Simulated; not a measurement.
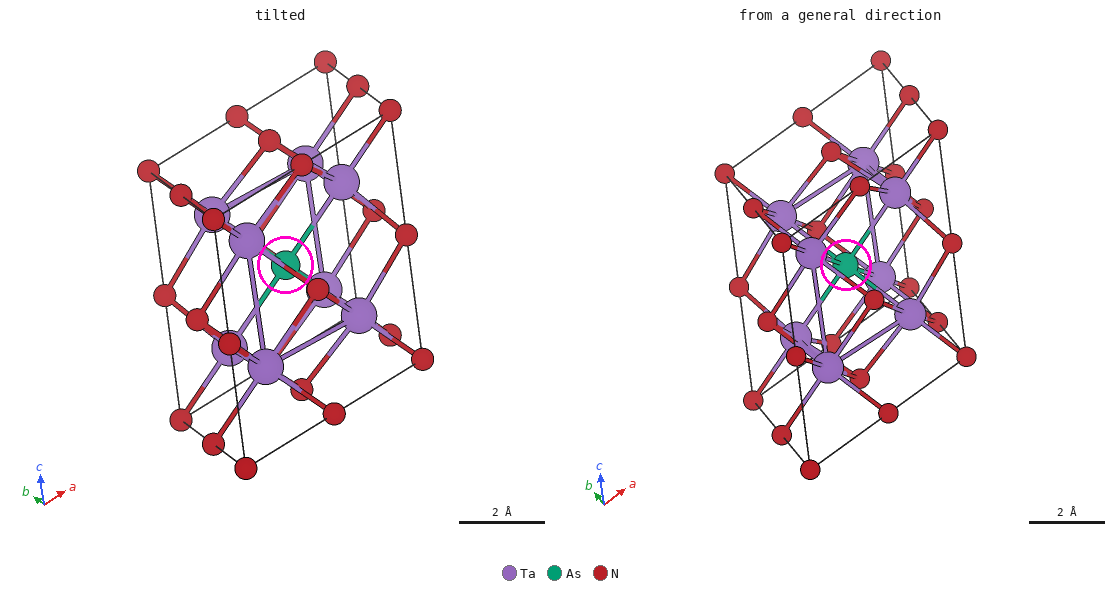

Ball-and-stick drawing of the structure, looking slightly off an axis and from a general direction. Lines trace the edges of the supercell. The host is TaN, in a cell of 16 sites, and the cell is neutral. A ring marks the defect's site.

**What defect is present?**

Arsenic on a nitrogen site (a substitutional impurity). It is bonded to six Ta in an octahedral arrangement at about 2.4 Å. Some metal-metal contacts may not be counted.

The atoms were relaxed in the host's cell with DFT PBE, scalar-relativistic, plane waves, PAW.

Time and hardware: the PBE relaxation behind this (16 atoms in its input) took 39 s of wall time on 4 threads of Arm Neoverse V2, with a peak memory of 0.91 GiB. The machine was shared, so the time is rough. The program was a development build.
